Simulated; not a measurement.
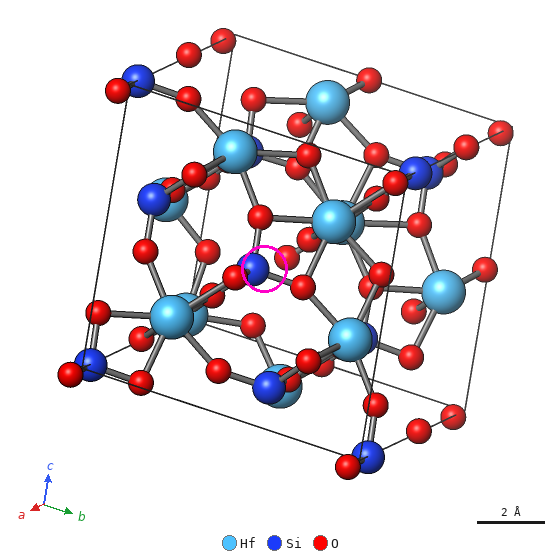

The figure gives a ball-and-stick picture of the atoms, viewed slightly off an axis. One supercell is framed, with atoms on its boundary repeated. The host is HfSiO4, in a cell of 48 sites, and the cell carries a charge of -2. A ring marks the defect's site.

### What kind of defect was put in?

A silicon vacancy. Around the empty site lie four O at about 1.8 Å.

Theory: DFT PBE, scalar-relativistic, plane waves, PAW. Numerical settings: wavefunction cutoff 420 eV, k-point mesh 2×2×2, Gaussian smearing of 0.01 eV, collinear spins.

### Is a magnetic moment found?

Yes, a net moment of 2.0 μB per cell in this solution.

The atoms were relaxed in the host's cell with DFT PBE, scalar-relativistic, plane waves, PAW.

Time and hardware: the PBE relaxation behind this (47 atoms in its input) took 3.5 min on 4 threads of Intel Xeon Platinum 8259CL (Skylake/Cascade Lake), with a peak memory of 3.1 GiB. The machine was shared, so the time is rough. The program was a development build.
